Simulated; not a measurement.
TiNi: several calculations on one system

## 1. Relaxation

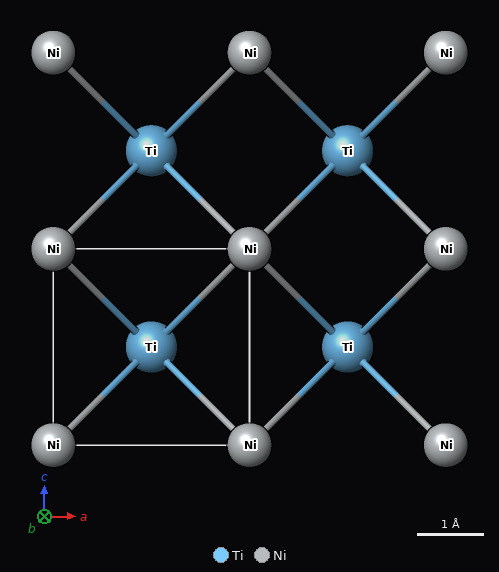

Starting structure of a crystal of TiNi (set up in Pm-3m). A ball-and-stick model of the cell of the calculation, repeated 2 × 1 × 2 with one cell outlined, seen along the b axis.

The calculation used DFT r2SCAN, scalar-relativistic, plane waves, PAW.

Input
```yaml
crystal:
  lattice:
    - [3.015, 0.0, 0.0]
    - [0.0, 3.015, 0.0]
    - [0.0, 0.0, 3.015]
  atoms:
    - { symbol: Ti, position: [0.5, 0.5, 0.5], spin: 0.51 }
    - { symbol: Ni, position: [0.0, 0.0, 0.0], spin: 0.4 }
basis:
  ecutwfc: 500
kpoints:
  mp_grid: { grid: [14, 14, 14] }
hamiltonian:
  xc: r2scan
scf:
  occupations: { method: gaussian, width: 0.1 }
output:
  forces: true
  stress: true
  eigenvalues: true
  populations: true
  write_density: true
  write_potential: true
  elf: true
  volumetric_format: npy
magnetization:
  spin_polarized: true
relax:
  adjacent_minimum: "off"
  f_tol: 0.005
  max_steps: 80
  cell: { stress_tol: 0.05 }
```

Run as
```bash
dft run input.yaml --threads 1 --pin off --max-ram 2560MiB --backend cpu --events-out ev --progress --plain --runs-dir out
```

### What does the optimiser find from here?

No atom moves by more than 0.005 Å relative to the cell. Cell: a = b = c 3.015 → 2.989 Å (−0.9 %). Volume −2.6 %. Some distances before and after: Ti1–Ti1 3.015 → 2.989 Å, Ti1–Ni2 2.611 → 2.588 Å. The space group stays Pm-3m (No. 221). The energy falls by 4.9 meV per atom in 2 accepted moves (3 points after the start). All forces vanish by symmetry, so only the cell relaxes. The pressure goes from −4.34 to −0.04 GPa. At 1 point the geometry stayed and the basis and grid were re-selected for the new cell (energy shift of 0.3 meV per atom at most each time). The program noted that the starting moments weren't kept.

After the run, drawn alike:

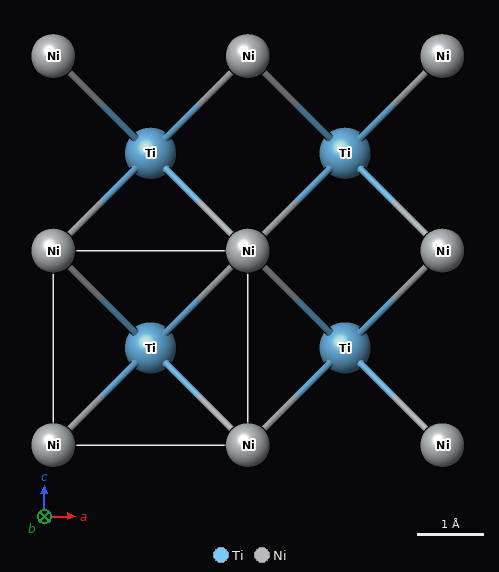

## 2. A change

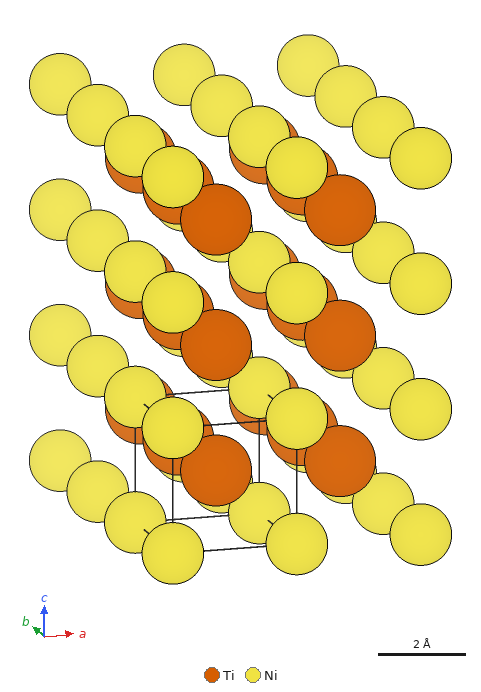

This is crystalline TiNi (set up in Pm-3m). The picture is a spheres-only view of the cell of the calculation, repeated 2 × 3 × 3 with one cell outlined, seen slightly off an axis.

Method: DFT r2SCAN, scalar-relativistic, plane waves, PAW. (plane-wave cutoff 500 eV; k-point mesh 18 × 18 × 18; occupations gaussian; smearing width 0.1 eV; no spin polarisation)

Now this is done to it. Equal strain along all axes, −4.5 %, is applied. Symmetry leaves the atoms no freedom, so this is a single point.

The input:
```yaml
crystal:
  lattice:
    - [2.8542937481, 0.0, 0.0]
    - [0.0, 2.8542937481, 0.0]
    - [0.0, 0.0, 2.8542937481]
  atoms:
    - { symbol: Ti, position: [0.5, 0.5, 0.5] }
    - { symbol: Ni, position: [0.0, 0.0, 0.0] }
basis:
  ecutwfc: 500
kpoints:
  mp_grid: { grid: [18, 18, 18] }
hamiltonian:
  xc: r2scan
scf:
  occupations: { method: gaussian, width: 0.1 }
output:
  forces: true
  stress: true
  eigenvalues: true
```

Command:
```bash
dft run input.yaml --threads 1 --pin off --max-ram 2560MiB --backend cpu --events-out ev --progress --plain --runs-dir out
```

Question: What does the calculation give for the changed structure?

Answer: Near-neighbour distances before and after: Ni–Ti 2.588 → 2.472 Å. The space group stays Pm-3m (No. 221). The energy rises by 150 meV per atom. Pressure: −0.1 GPa before, 31.7 GPa after. All forces vanish by symmetry.

The changed structure in the same view:

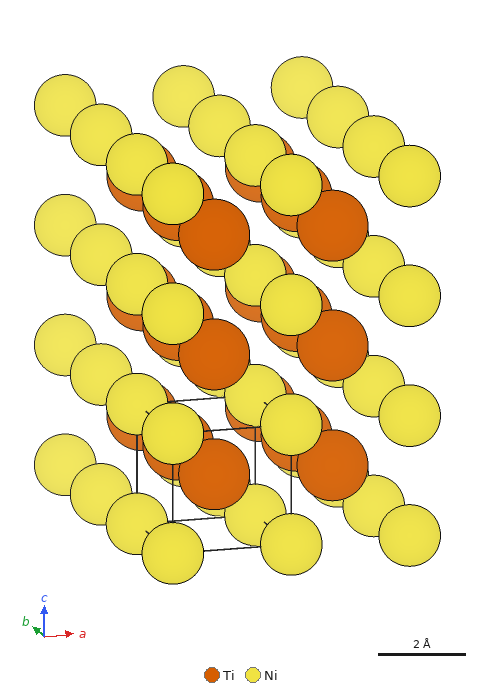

Limits of the set-up: an element that often carries a moment was run without spin polarisation.

## 3. Series

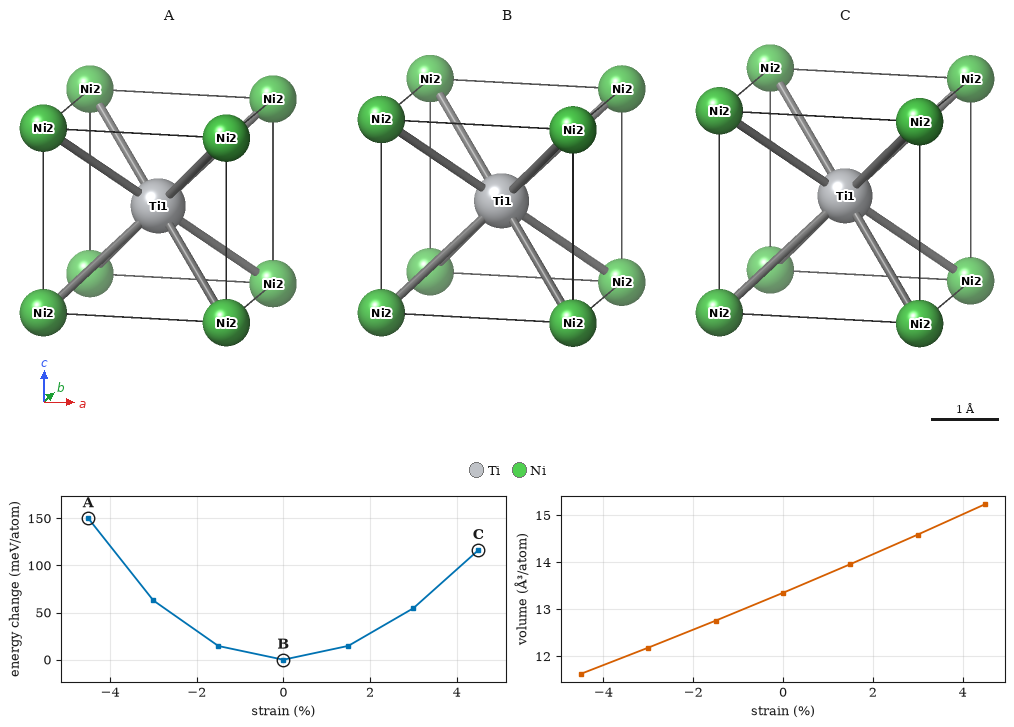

Members of a series of calculations on a crystal of TiNi (set up in Pm-3m), marked on the first curve. Style: ball-and-stick. Shown: the cell of the calculation, slightly off an axis.

Level of theory: DFT r2SCAN, scalar-relativistic, plane waves, PAW. Set-up: plane-wave cutoff 500 eV; k-point mesh 18 × 18 × 18; occupations gaussian; smearing width 0.1 eV; no spin polarisation.

**Describe the series.**

Equal strain along all axes, cell held, atoms relaxed. A (strain −4.5 %): energy change 150 meV/atom, volume 11.63 Å³ per atom. B (strain 0.0 %): energy change 0.0 meV/atom, volume 13.35 Å³ per atom. C (strain 4.5 %): energy change 116 meV/atom, volume 15.23 Å³ per atom. The rest compares A with C. The volume changes by +31.0 %, with a = b = c 2.854 → 3.123 Å (+9.4 %). Some distances before and after: Ni–Ti 2.472 → 2.705 Å.

Limits of the set-up: an element that often carries a moment was run without spin polarisation.

Wall time of the runs with 2 atoms in the input, where recorded: r2SCAN single point (7 runs), 9.5 to 14 s each; r2SCAN cell relaxation, 2 min. They ran on one thread of Arm Neoverse V2 or Intel Xeon Platinum 8488C (Sapphire Rapids). The times give a sense of scale, and aren't a controlled comparison. The hosts were shared, so the times are rough. The program was a development build.
